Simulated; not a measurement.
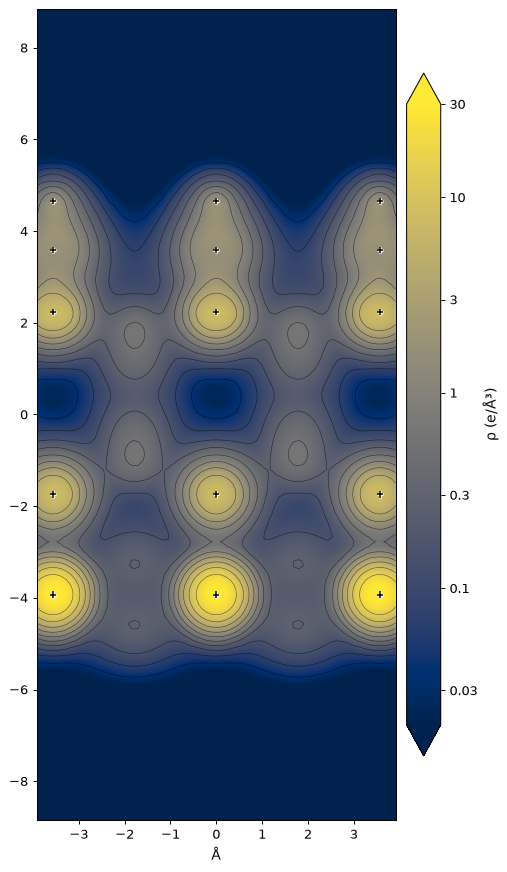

The valence electron density on a plane through atoms (crosses mark nuclei in the plane).

The calculation used DFT PBEsol, scalar-relativistic, plane waves, PAW.

Candidates:
A. Ti₂O, a = 2.95 Å, b = 2.95 Å, c = 4.72 Å, α = 90.00°, β = 90.00°, γ = 120.00°. Space group P-3m1; computed without spin polarisation.
B. Hf₃HCO₆ (slab), a = 3.57 Å, b = 3.57 Å, c = 27.38 Å, α = 90.00°, β = 90.00°, γ = 120.00°. Relaxed with some atoms or directions held in place (force components of up to 1.0 eV/Å remain); spin-polarised.

> Which system is this?

Candidate B: Hf₃HCO₆ on the (100) plane of the calculation cell, a cut from vacuum to vacuum, which holds Hf, O, C and H. C–H (1.07 Å): the density is about 1.9 e/Å³ at the midpoint. C–O (1.35 Å): ρ is about 2.3 e/Å³ halfway.

Wall times: PBEsol cell relaxation (3 atoms), 80 s on one thread of Arm Neoverse V2; PBEsol relaxation (11 atoms), 2.6 min on 2 threads of AMD EPYC 9R45 (Zen 5). This isn't a like-for-like benchmark. The hosts were shared with other jobs. The program was a development build.
